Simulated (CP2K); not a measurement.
**Geometry relaxation of TiO2 (part 1 of 4)**

- system: TiO2 (P4₂/mnm, 6 atoms in the cell)
- method: DFT, PBE, Gaussian and plane waves, basis DZVP-MOLOPT-SR-GTH, GTH potentials (CP2K 2026.2)

The structure derives from an entry of the Crystallography Open Database. The geometry comes from this level: r2SCAN.

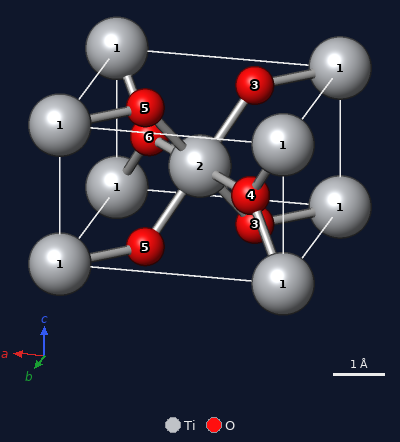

The starting structure (ball-and-stick view of the cell of the calculation, seen at an oblique angle; atoms are numbered from 1 in the order of the input).

Input file
```
&GLOBAL
 PROJECT run
 RUN_TYPE CELL_OPT
 PRINT_LEVEL LOW
&END GLOBAL
&MOTION
 &CELL_OPT
  OPTIMIZER BFGS
  KEEP_SPACE_GROUP T
  KEEP_SYMMETRY F
  EXTERNAL_PRESSURE [bar] 0.0
  PRESSURE_TOLERANCE [bar] 300
  MAX_FORCE 3e-4
  MAX_ITER 30
 &END CELL_OPT
 &PRINT
  &CELL
  &END CELL
  &FORCES
  &END FORCES
  &STRESS
  &END STRESS
 &END PRINT
&END MOTION
&FORCE_EVAL
 METHOD QS
 STRESS_TENSOR ANALYTICAL
 &DFT
  BASIS_SET_FILE_NAME BASIS_MOLOPT
  POTENTIAL_FILE_NAME GTH_POTENTIALS
  &QS
   EXTRAPOLATION USE_GUESS
  &END QS
  &MGRID
   CUTOFF 400
   REL_CUTOFF 50
  &END MGRID
  &XC
   &XC_FUNCTIONAL PBE
   &END XC_FUNCTIONAL
  &END XC
  &KPOINTS
   SCHEME MONKHORST-PACK 5 5 5
   SYMMETRY F
   FULL_GRID F
  &END KPOINTS
  &SCF
   ADDED_MOS 12
   EPS_SCF 1e-6
   MAX_SCF 80
   &DIAGONALIZATION
   &END DIAGONALIZATION
   &MIXING
    METHOD BROYDEN_MIXING
    ALPHA 0.3
   &END MIXING
   &SMEAR
    METHOD FERMI_DIRAC
    ELECTRONIC_TEMPERATURE [K] 232
   &END SMEAR
   &PRINT
    &ITERATION_INFO
    &END ITERATION_INFO
   &END PRINT
  &END SCF
 &END DFT
 &SUBSYS
  &CELL
   A 4.59684606 0.00000000 0.00000000
   B -0.00000000 4.59684606 0.00000000
   C 0.00000000 0.00000000 2.95350145
  &END CELL
  &COORD
   SCALED
   Ti -0.00000000 0.00000000 0.00000000
   Ti 0.50000000 0.50000000 0.50000000
   O 0.30464300 0.30464300 0.00000000
   O 0.19535700 0.80464300 0.50000000
   O 0.69535700 0.69535700 0.00000000
   O 0.80464300 0.19535700 0.50000000
  &END COORD
  &KIND Ti
   BASIS_SET DZVP-MOLOPT-SR-GTH
   POTENTIAL GTH-PBE
  &END KIND
  &KIND O
   BASIS_SET DZVP-MOLOPT-SR-GTH
   POTENTIAL GTH-PBE
  &END KIND
 &END SUBSYS
 &PRINT
  &STRESS_TENSOR
  &END STRESS_TENSOR
  &FORCES
  &END FORCES
 &END PRINT
&END FORCE_EVAL
```

Machine: 2 threads of Arm Neoverse N1, 98 GiB of memory available, shared host.

Command:
```bash
cp2k.psmp -i run.inp
```

What the program printed
```
CP2K| version string:                                       CP2K version 2026.2
 CP2K|            -lib tblite libvori libbqb
 CP2K| Input file name                                                   run.inp

 GLOBAL| Force Environment number                                              1
 GLOBAL| Cholesky decomposition library                                ScaLAPACK
 GLOBAL| Direct generalized diagonalization requested                          F
 GLOBAL| Matrix multiplication library                                 ScaLAPACK

 GENERATE|  Preliminary Number of Bonds generated:                             0
 GENERATE|  Achieved consistency in connectivity generation.

 *******************************************************************************
 *******************************************************************************
 **                                                                           **
 **     #####                         ##              ##                      **
 **    ##   ##            ##          ##              ##                      **
 **   ##     ##                       ##            ######                    **
 **   ##     ##  ##   ##  ##   #####  ##  ##   ####   ##    #####    #####    **
 **   ##     ##  ##   ##  ##  ##      ## ##   ##      ##   ##   ##  ##   ##   **
 **   ##  ## ##  ##   ##  ##  ##      ####     ###    ##   ######   ######    **
 **    ##  ###   ##   ##  ##  ##      ## ##      ##   ##   ##       ##        **
 **     #######   #####   ##   #####  ##  ##  ####    ##    #####   ##        **
 **           ##                                                    ##        **
 **                                                                           **
 **                                                ... make the atoms dance   **
 **                                                                           **
 **                      J. Chem. Phys. 152, 194103 (2020)                    **
 **                                                                           **
 *******************************************************************************

 TOTAL NUMBERS AND MAXIMUM NUMBERS

  Total number of            - Atomic kinds:                                   2
                             - Atoms:                                          6
                             - Shell sets:                                     6
                             - Shells:                                        36
                             - Primitive Cartesian functions:                 32
                             - Cartesian basis functions:                    118
                             - Spherical basis functions:                    104

  Maximum angular momentum of- Orbital basis functions:                        3
                             - Local part of the GTH pseudopotential:          2
                             - Non-local part of the GTH pseudopotential:      3

 SCF PARAMETERS         Density guess:                                    ATOMIC
                        --------------------------------------------------------
                        max_scf:                                              80
                        max_scf_history:                                       0
                        max_diis:                                              4
                        --------------------------------------------------------
                        eps_scf:                                        1.00E-06
                        eps_scf_history:                                0.00E+00
                        eps_diis:                                       1.00E-01
                        eps_eigval:                                     1.00E-05
                        --------------------------------------------------------
                        level_shift [a.u.]:                             0.000000
                        added MOs                                        12    0
                        --------------------------------------------------------
                        Mixing method:                            BROYDEN_MIXING
                                                charge density mixing in g-space
                        --------------------------------------------------------
                        Smear method:                                FERMI_DIRAC
                        Electronic temperature [K]:                        232.0
                        Electronic temperature [a.u.]:                  7.35E-04
                        Accuracy threshold:                             1.00E-10
                        --------------------------------------------------------
                        No outer SCF

 CELL_OPT| Pressure tolerance [bar]:                                       300.0
 CELL_OPT| Keep volume of cell:                                               NO
 CELL_OPT| Keep angles between the cell vectors:                              NO
 CELL_OPT| Keep cell symmetry:                                                NO
 CELL_OPT| Constraint:                                                      NONE

 BFGS| Use rational function optimization for step estimation:                NO
 BFGS| Use model Hessian for initial guess:                                   NO
 BFGS| Restart Hessian:                                                       NO
 BFGS| Trust radius:                                                       0.472

 -------------------------------------------------------------------------------
 ----                   SPACE GROUP SYMMETRY INFORMATION                    ----
 -------------------------------------------------------------------------------
 SPGR| SPACE GROUP NUMBER:                                                   136
 SPGR| INTERNATIONAL SYMBOL:                                            P4_2/mnm
 SPGR| POINT GROUP SYMBOL:                                                 4/mmm
 SPGR| SCHOENFLIES SYMBOL:                                                D4h^14
 SPGR| NUMBER OF SYMMETRY OPERATIONS:                                         16
 SPGR| NUMBER OF UNIQUE ROTATIONS:                                            16
 SPGR| NUMBER OF REDUCED SYMMETRY OPERATIONS:                                 16
 SPGR| NUMBER OF PARTICLES AND SYMMETRIZED PARTICLES:                  6       6
 SPGR| NUMBER OF ATOMS AND SYMMETRIZED ATOMS:                          6       6
 SPGR| NUMBER OF SHELLS AND SYMMETRIZED SHELLS:                        0       0

 *******************************************************************************
 ***                     STARTING   CELL   OPTIMIZATION                      ***
 ***                                   BFGS                                  ***
 *******************************************************************************

 CELL| Volume [angstrom^3]:                                            62.410421
 CELL| Vector a [angstrom]:       4.597     0.000     0.000   |a| =     4.596846
 CELL| Vector b [angstrom]:       0.000     4.597     0.000   |b| =     4.596846
 CELL| Vector c [angstrom]:       0.000     0.000     2.954   |c| =     2.953501
 CELL| Angle (b,c), alpha [degree]:                                    90.000000
 CELL| Angle (a,c), beta  [degree]:                                    90.000000
 CELL| Angle (a,b), gamma [degree]:                                    90.000000
 CELL| Numerically orthorhombic:                                             YES
 CELL| Periodicity                                                           XYZ

 Extrapolation method: initial_guess

 Number of electrons:                                                         48
 Number of occupied orbitals:                                                 24
 Number of molecular orbitals:                                                36

 Number of orbital functions:                                                104
 Number of independent orbital functions:                                    104

 SCF WAVEFUNCTION OPTIMIZATION

  ------------------------------------------------------------------------------
     1 NoMix/Diag. 0.30E+00    2.3     2.08789580      -181.2889072809 -1.81E+02
     2 Broy./Diag. 0.30E+00    2.8     0.36915668      -178.0720801793  3.22E+00
     3 Broy./Diag. 0.30E+00    2.8     0.01699321      -180.8543435724 -2.78E+00
     4 Broy./Diag. 0.30E+00    2.7     0.02164212      -180.8834394662 -2.91E-02
     5 Broy./Diag. 0.30E+00    2.9     0.01906239      -180.9927654310 -1.09E-01
     6 Broy./Diag. 0.30E+00    2.8     0.00405928      -180.9379927267  5.48E-02
     7 Broy./Diag. 0.30E+00    3.1     0.00025944      -180.9094375459  2.86E-02
     8 Broy./Diag. 0.30E+00    2.8     0.00009584      -180.9057916809  3.65E-03
     9 Broy./Diag. 0.30E+00    2.7     0.00003874      -180.9086642527 -2.87E-03
    10 Broy./Diag. 0.30E+00    2.7     0.00001666      -180.9087630959 -9.88E-05
    11 Broy./Diag. 0.30E+00    2.8     0.00000163      -180.9085163376  2.47E-04
    12 Broy./Diag. 0.30E+00    2.7     0.00000083      -180.9085031833  1.32E-05

  *** SCF run converged in    12 steps ***

  Electronic density on regular grids:        -47.9999999964        0.0000000036
  Core density on regular grids:               47.9999999986       -0.0000000014
  Total charge density on r-space grids:        0.0000000023
  Total charge density g-space grids:           0.0000000023

  Overlap energy of the core charge distribution:               0.00000000000007
  Self energy of the core charge distribution:               -379.90298629198736
  Core Hamiltonian energy:                                    101.33977091057412
  Hartree energy:                                             126.40911075371810
  Exchange-correlation energy:                                -28.75439855558930
  Electronic entropic energy:                                  -0.00000000000000
  Fermi energy:                                                 0.30936777171926

  Total energy:                                              -180.90850318328444
  Total energy (extrapolated to T->0):                       -180.90850318328444

 ENERGY| Total FORCE_EVAL ( QS ) energy [hartree]           -180.908529477863993

 FORCES| Atomic forces [hartree/bohr]
 FORCES|   Atom     x               y               z               |f|
 FORCES|      1  3.62066415E-10  3.62068477E-10  3.70720547E-10   6.32154565E-10
 FORCES|      2 -3.56762031E-10 -3.56765948E-10  4.11866629E-10   6.51302700E-10
 FORCES|      3 -2.79596358E-03 -2.79596358E-03  3.24868313E-10   3.95408962E-03
 FORCES|      4  2.79596363E-03 -2.79596363E-03  3.22356708E-10   3.95408968E-03
 FORCES|      5  2.79596358E-03  2.79596358E-03  3.17371016E-10   3.95408962E-03
 FORCES|      6 -2.79596363E-03  2.79596363E-03  3.22363017E-10   3.95408968E-03
 FORCES| Sum     3.86901839E-12  3.86832927E-12  2.06954623E-09
 FORCES| Total atomic force                                       2.06955346E-09

 STRESS| Analytical stress tensor [bar]
 STRESS|                        x                   y                   z
 STRESS|      x        5.28883409460E+04  -1.20685047315E-03  -4.73911524632E-05
 STRESS|      y       -1.20685047315E-03   5.28883409460E+04  -4.73924778949E-05
 STRESS|      z       -4.73911524632E-05  -4.73924778949E-05   5.85856528447E+04
 STRESS| 1/3 Trace                                             5.47874449122E+04
 STRESS| Determinant                                           1.63874417703E+14

 STRESS| Eigenvectors and eigenvalues of the analytical stress tensor [bar]
 STRESS|                        1                   2                   3
 STRESS| Eigenvalues   5.28883397391E+04   5.28883421528E+04   5.85856528447E+04
 STRESS|      x           0.707103872706      0.707109689655     -0.000000008318
 STRESS|      y           0.707109689655     -0.707103872706     -0.000000008318
 STRESS|      z           0.000000011764     -0.000000000000      1.000000000000

 SPGR STRESS| Symmetrized stress tensor [GPa]
 SPGR STRESS|                        x                   y                   z
 SPGR STRESS|      x        5.28883409460E+00   0.00000000000E+00   0.00000000000E+00
 SPGR STRESS|      y        0.00000000000E+00   5.28883409460E+00  -9.28363408472E-26
 SPGR STRESS|      z        0.00000000000E+00  -9.28363408472E-26   5.85856528447E+00
 SPGR STRESS| 1/3 Trace                                             5.47874449122E+00
 SPGR STRESS| Determinant                                           1.63874417703E+02

 SPGR STRESS| Eigenvectors and eigenvalues of the symmetrized stress tensor [GPa]
 SPGR STRESS|                        1                   2                   3
 SPGR STRESS| Eigenvalues   5.28883409460E+00   5.28883409460E+00   5.85856528447E+00
 SPGR STRESS|      x           0.000000000000      1.000000000000      0.000000000000
 SPGR STRESS|      y           1.000000000000      0.000000000000      0.000000000000
 SPGR STRESS|      z           0.000000000000      0.000000000000      1.000000000000

 OPT| **************************************************************************
 OPT| Step number                                                              0
 OPT| Optimization method                                                   BFGS
 OPT| Total energy [hartree]                                     -180.9085294779
 OPT| Internal pressure [bar]                                   54787.4449122455
 OPT| Used time [s]                                                       40.394
 OPT| **************************************************************************
 OPT| Estimated peak process memory [MiB]                                    381

 --------------------------
 OPTIMIZATION STEP:      1
 --------------------------

 CELL| Volume [angstrom^3]:                                            62.704080
 CELL| Vector a [angstrom]:       4.601     0.000     0.000   |a| =     4.601458
 CELL| Vector b [angstrom]:       0.000     4.601     0.000   |b| =     4.601458
 CELL| Vector c [angstrom]:       0.000     0.000     2.961   |c| =     2.961453
 CELL| Angle (b,c), alpha [degree]:                                    90.000000
 CELL| Angle (a,c), beta  [degree]:                                    90.000000
 CELL| Angle (a,b), gamma [degree]:                                    90.000000
 CELL| Numerically orthorhombic:                                             YES
 CELL| Periodicity                                                           XYZ

 Extrapolation method: initial_guess

 Number of electrons:                                                         48
 Number of occupied orbitals:                                                 24
 Number of molecular orbitals:                                                36
```

Run time: the PBE relaxation behind this (6 atoms in its input) took 6.5 min of wall time on 2 threads of Arm Neoverse N1. The machine was shared with other jobs, which can slow a run.
